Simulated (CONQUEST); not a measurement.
**Energy of Ta along an even scaling of the cell**

System: Ta (2 atoms in the cell).
Method: Kohn-Sham DFT of a periodic cell, PBEsol, PseudoDojo NC PBEsol, no spin polarisation (CONQUEST 1.3).

The 7 runs differ only in the geometry, by an even scaling of the cell at fixed fractional positions. The structure derives from an entry of the Crystallography Open Database.

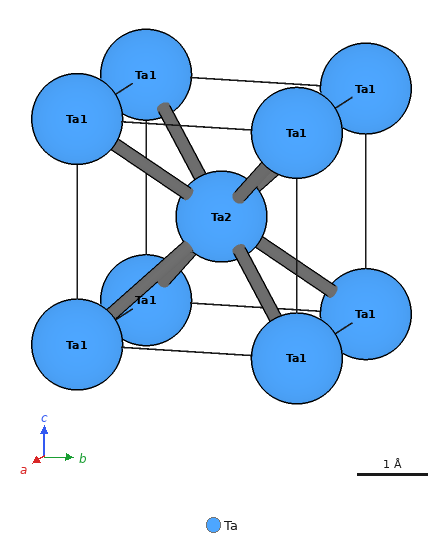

Figure 1. The structure of run 4 (ball-and-stick view of the cell of the calculation, seen slightly off an axis; atoms are numbered from 1 in the order of the input). An atom can appear more than once, as a periodic image.

### Input of run 4
```
IO.Title Ta
IO.Coordinates coords.dat
IO.FractionalAtomicCoords T
IO.Iprint 2
IO.Iprint_init 1
General.NumberOfSpecies 1
General.PseudopotentialType hamann
AtomMove.TypeOfRun static
AtomMove.FullStress T
Grid.PointsAlongX 32
Grid.PointsAlongY 32
Grid.PointsAlongZ 32
DM.SolutionMethod diagon
Diag.MPMesh T
Diag.GammaCentred T
Diag.MPMeshX 8
Diag.MPMeshY 8
Diag.MPMeshZ 8
Diag.kT 0.00183747
minE.SCTolerance 1e-6
SC.MaxIters 100
IO.AtomChargeOutput T
%block ChemicalSpeciesLabel
1 180.950 Ta
%endblock
```

Command:
```bash
OMP_NUM_THREADS=1 Conquest
```

Lattice vectors (Å) and fractional positions of run 4:
```
   3.302560    0.000000    0.000000
   0.000000    3.302560    0.000000
   0.000000    0.000000    3.302560
Ta  0.000000  0.000000  0.000000
Ta  0.500000  0.500000  0.500000
```

Run 5 has the same physical settings and fractional positions; its lattice vectors (Å) are:
```
   3.324432    0.000000    0.000000
   0.000000    3.324432    0.000000
   0.000000    0.000000    3.324432
```

### Results, with one run withheld

```tsv
run	volume per atom (Å³)	free energy per atom, from the lowest run given (meV)	pressure (GPa)
1	16.930	27.28	10.51
2	17.290	8.72	6.33
3	17.650	0.00	1.13
4	18.010	2.87	−3.35
5	18.371	?	?
6	18.731	33.03	−9.37
7	19.091	58.78	−13.15
```

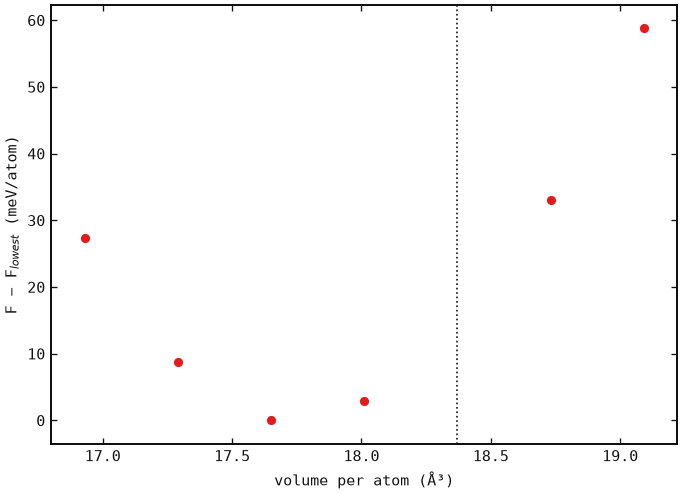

Figure 2. Free energy per atom of the runs given; the dotted line marks run 5.

Estimate the energy of run 5 from the others.

A cubic polynomial in V^(−2/3) (the Birch–Murnaghan form), fitted to the 6 runs given, misses them by at most 0.49 meV per atom. With x = V^(−2/3) − 0.14601 Å⁻², it reads F = 1.3548 − 2417 x + 1.215e+06 x² + 4.5975e+06 x³ (meV per atom). At run 5 it gives 13.93 meV per atom, and the run itself gives 14.53. The slope of the fit gives a pressure −dF/dV of −6.78 GPa there, and the run prints −7.01 GPa. The two needn't agree exactly: the fit is approximate, and the printed stress carries an error of its own. The fit has its minimum at 17.743 Å³ per atom, where V d²F/dV² gives 213 GPa: the bulk modulus at this level, since symmetry fixes the shape and the positions.

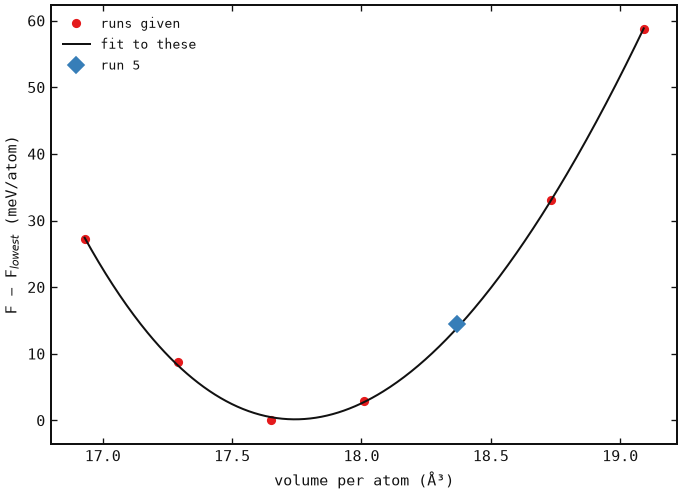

Figure 3. The fit and the withheld run.

### Some lines of the output (run 5)
```
[...]
          DFT Total Energy                 :      -130.131887461759447 Ha
          Free Energy (E-TS)               :      -130.141497199497650 Ha
          DFT Total Energy                 :      -130.139629707897427 Ha
          Free Energy (E-TS)               :      -130.140837854216159 Ha
          DFT Total Energy                 :      -130.139950427423884 Ha
          Free Energy (E-TS)               :      -130.140831043766468 Ha
          DFT Total Energy                 :      -130.139954248203736 Ha
          Free Energy (E-TS)               :      -130.140831480394979 Ha
          DFT Total Energy                 :      -130.139954237457999 Ha
          Free Energy (E-TS)               :      -130.140831290746405 Ha
          DFT Total Energy                 :      -130.139954306400540 Ha
      | Free Energy as E-TS      =      -130.140831290746405 Ha
      |* DFT total energy        =      -130.139954306400540 Ha
    force: Average pressure:     -7.00515086 GPa
```

Notes: Spin–orbit coupling is left out, which matters for Ta. With a small basis of atomic orbitals these values can differ much from converged plane-wave results.

Run times: 7 timed runs behind this (PBEsol equation of state) took 57 to 93 s of wall time each (median 63 s), on one thread of Intel Xeon 6975P-C (Granite Rapids). The hosts were shared with other jobs, which can slow a run.
